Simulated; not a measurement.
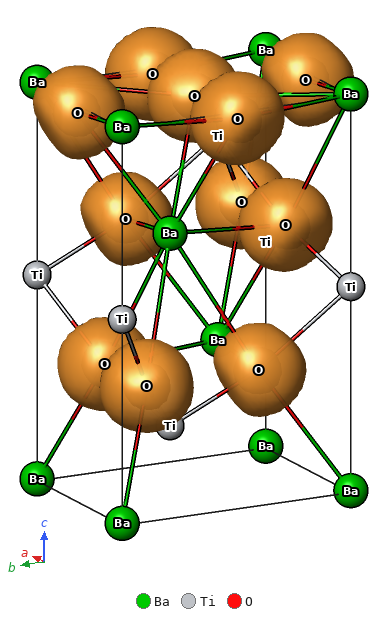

Figure. BaTiO₃. Isosurface of the electron localisation function at 0.75 (orange), seen at an oblique angle. Core shells and regions of very low density are left out. Sticks mark near contacts.

Space group R3m; computed without spin polarisation.

All numbers below come from DFT PBE, scalar-relativistic, plane waves, PAW.

In a PAW calculation such maps are meaningful between the atoms, not at the nuclei.

### Describe the localisation domains.

At this value the surface marks out nine regions wrapped around O (the valence shell of each), counted in one cell of 15 atoms. Regions shared between cells count once.

Values along the shortest contacts:
Ti–O (1.87 Å): the ELF peaks at about 0.80 in the valence shell of O, 0.6 Å from its nucleus, and is about 0.25 at the midpoint (no shared electron pair shows on this line). Ba–O (2.78 Å): the ELF is about 0.15 at the midpoint; an ionic contact with no shared pair.

Time and hardware: the PBE single point behind this (5 atoms in its input) needed 6.5 s of wall time on one thread of Arm Neoverse V2, with a peak memory of 0.33 GiB. The host was shared, and the program was a development build.
